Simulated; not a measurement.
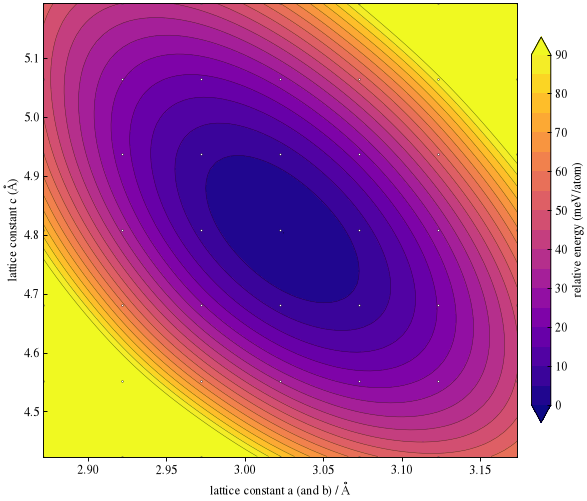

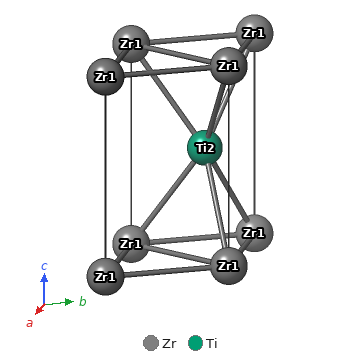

Energy landscape of ZrTi (P-6m2, No. 187; 2 atoms in the cell). The energy is mapped over the lattice constants a and c of the conventional cell. Coordinates scanned: (1) lattice constant a (and b); (2) lattice constant c. Nothing is relaxed (symmetry fixes all fractional coordinates). The grid has 7 × 7 points. Points are written as (first, second). Energies: meV/atom, counted from the lowest grid point. These are results of an electronic-structure code, DFT LDA, scalar-relativistic, plane waves, PAW, not measurements. Settings: cutoff 520 eV, k-mesh 18×18×10 in the order of the run's cell vectors, gaussian smearing 0.15 eV, no spin polarisation.

The picture shows filled contours, dots at the grid points, one colour for all values above the top of the scale. Between grid points the surface is interpolated. The second picture is the structure at the lowest point

> What does the map say about the system?

The lowest grid point is at (3.023 Å, 4.808 Å). No other kind of well shows on this grid. The highest grid point, (2.872 Å, 4.424 Å), lies 259 meV/atom above the lowest. Round the minimum the valley is strongly tilted: raising lattice constant a (and b) shifts the best value of lattice constant c downwards (coupling k₁₂/√(k₁₁k₂₂) about 0.6).

Grid values (meV/atom):

| lattice constant c ↓, lattice constant a (and b) → | 2.872 | 2.922 | 2.972 | 3.023 | 3.073 | 3.123 | 3.174 |
| --- | --- | --- | --- | --- | --- | --- | --- |
| 5.193 | 53 | 40 | 43 | 60 | 91 | 134 | 189 |
| 5.065 | 48 | 25 | 19 | 28 | 52 | 88 | 137 |
| 4.936 | 55 | 22 | 7 | 8 | 23 | 53 | 95 |
| 4.808 | 77 | 34 | 8 | 0 | 7 | 29 | 64 |
| 4.680 | 117 | 62 | 26 | 8 | 7 | 20 | 47 |
| 4.552 | 176 | 109 | 63 | 34 | 23 | 27 | 46 |
| 4.424 | 259 | 179 | 120 | 80 | 58 | 51 | 59 |

The input of one point:

```yaml
crystal:
  lattice:
    - [3.0226642034, 0.0, 0.0]
    - [-1.5113321017, 2.6177039873, 0.0]
    - [0.0, 0.0, 4.8082506746]
  atoms:
    - { symbol: Zr, position: [0.0, 0.0, 0.0] }
    - { symbol: Ti, position: [0.3333333333, 0.6666666667, 0.5] }
basis:
  ecutwfc: 520.0
kpoints:
  mp_grid: { grid: [18, 18, 10] }
hamiltonian:
  xc: lda
  pseudopotentials: { kind: paw }
scf:
  occupations: { method: gaussian, width: 0.15 }
output:
  forces: true
  stress: true
  eigenvalues: true
  write_density: true
  write_potential: true
  elf: true
  volumetric_format: npy
```

The whole map (49 points run) took 24 min on 1 thread of Arm Neoverse N1, on a shared host.
